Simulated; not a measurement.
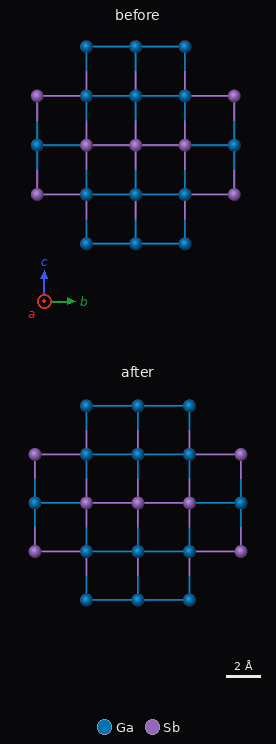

The structure of crystalline GaSb (set up in P4/mmm) before (top) and after (bottom) a relaxation, at one scale.

A ball-and-stick model of the cell of the calculation, seen along the a axis.

Case: 4 of 8 Sb sites taken by Ga, cell and atoms relaxed.

These are results of DFT PBE, scalar-relativistic, plane waves, PAW, not measurements. Set-up: plane-wave cutoff 420 eV; k-point mesh 6 × 6 × 6; occupations gaussian; smearing width 0.1 eV; no spin polarisation; cell and atoms relaxed; force threshold 0.015 eV/Å; at most 60 steps.

Question: Describe what moved and what it gained.

Answer: After 3 accepted moves (5 points after the start) the energy has fallen by 16.4 meV per atom. All forces vanish by symmetry, so only the cell relaxes. Pressure: 0.89 GPa at the start and 0.01 GPa at the end. The line search rejected the trial step at point 2 of the run, counted from 0. At 1 point the geometry stayed and the basis and grid were re-selected for the new cell (energy shift of 0.1 meV per atom at most each time). The atoms keep their places relative to the cell (all moves are under 0.005 Å). The volume changes by +1.5 %, with a = c 5.827 → 5.742 Å (−1.5 %), b 5.827 → 6.090 Å (+4.5 %). Some distances before and after: Sb–Sb 2.914 → 3.045 Å, Ga–Ga 2.914 → 3.045 Å, Ga–Sb 2.914 → 2.871 Å. The space group stays P4/mmm (No. 123). Cost: 4.2 min on 1 thread of Arm Neoverse V1, on a shared host, peak memory 0.68 GiB.
